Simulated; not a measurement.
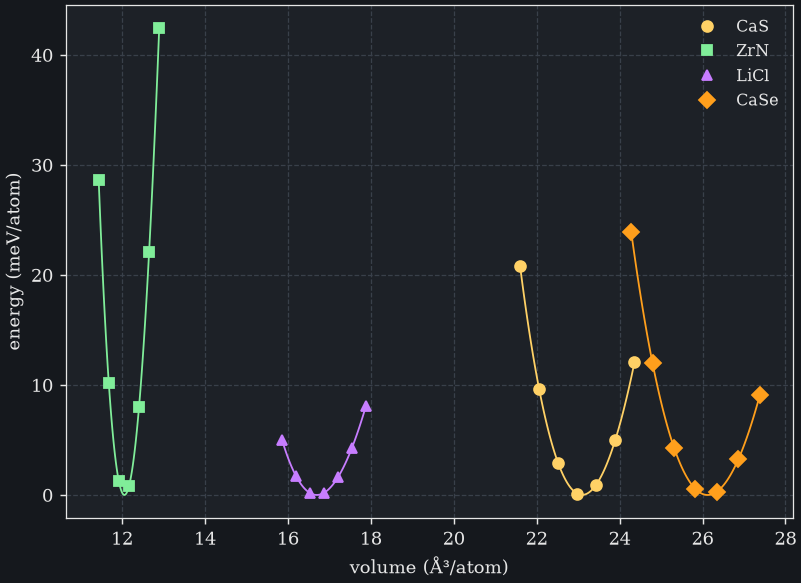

**Figure.** Energy against volume, with one curve for each compound, for CaS, CaSe, LiCl and ZrN (all in space group Fm-3m (No. 225)).

Settings that differ: CaS: k mesh 8×8×8; ZrN: k mesh 10×10×10; LiCl: k mesh 9×9×9; CaSe: k mesh 8×8×8.

The fitted equilibrium volumes, smallest first, are ZrN 12.058, LiCl 16.697, CaS 23.096, CaSe 26.123 Å³/atom. The fitted bulk moduli, smallest first, are LiCl 34.8, CaSe 52.0, CaS 61.3, ZrN 262.0 GPa.

Computed with an electronic-structure code: all-electron LAPW DFT, no spin polarisation; energies at scaled volumes of the given cell, shape and fractions fixed, counted from the fit's minimum, third-order Birch-Murnaghan fit. Level: r2SCAN.

occupations Fermi–Dirac; smearing width 0.05 eV; potentials all electron LAPW, scalar relativistic.

Run times: 4 timed runs behind this (r2SCAN equation of state; inputs of 2 atoms) took 20 to 64 s of wall time each, on one thread of various AMD EPYC and Arm Neoverse processors. The hosts were shared, and the program was a development build.
